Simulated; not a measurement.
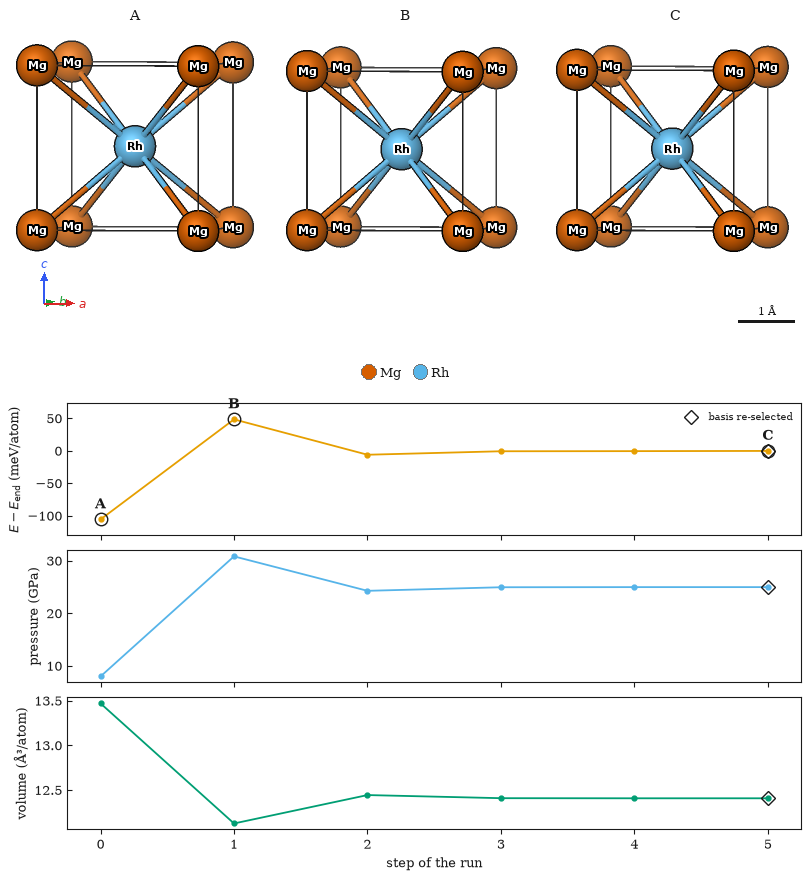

Frames of a relaxation of a crystal of MgRh (set up in Pm-3m), marked on the history of the run. A ball-and-stick model of the cell of the calculation, seen from a free direction.

Case: relaxed at 25 GPa.

Theory: DFT LDA, scalar-relativistic, plane waves, PAW. Set-up: plane-wave cutoff 420 eV; k-point mesh 14 × 14 × 14; occupations fermi dirac; smearing width 0.15 eV; target pressure 25 GPa; no spin polarisation; cell and atoms relaxed; force threshold 0.001 eV/Å; at most 60 steps.

Q: Describe the path.

A: No atom moves by more than 0.005 Å relative to the cell. The volume changes by −7.9 %, with a = b = c 2.998 → 2.917 Å (−2.7 %). Near-neighbour distances that change, for instance: Mg–Rh 2.596 → 2.526 Å. The space group stays Pm-3m (No. 221). Over 4 accepted moves (5 points after the start) the energy rises by 105 meV per atom. With the target pressure of 25 GPa, the enthalpy E + pV changes by −60.3 meV per atom. All forces vanish by symmetry, so only the cell relaxes. The pressure goes from 8.00 to 25.00 GPa. The SCF was repeated once at an unchanged geometry on a basis and grid sized afresh for the cell, which shifted the energy by 0.3 meV per atom at most. The run took 20 s on 1 thread of Arm Neoverse V1 (shared host), peak memory 0.34 GiB. Energy changes below include the shifts from bases selected anew. From step 0 to 1: volume −10.0 %, energy +154 meV per atom. From step 1 to 5: volume +2.3 %, energy −48.6 meV per atom.

| step | E − E(0), meV/atom | pressure, GPa | volume, Å³/atom | note |
| --- | --- | --- | --- | --- |
| 0 | 0.00 | 8.00 | 13.471 |  |
| 1 | 154.11 | 30.85 | 12.127 |  |
| 2 | 99.62 | 24.30 | 12.445 |  |
| 3 | 104.99 | 24.98 | 12.410 |  |
| 4 | 105.18 | 25.00 | 12.408 |  |
| 5 | 105.49 | 25.00 | 12.408 | same geometry, new basis |
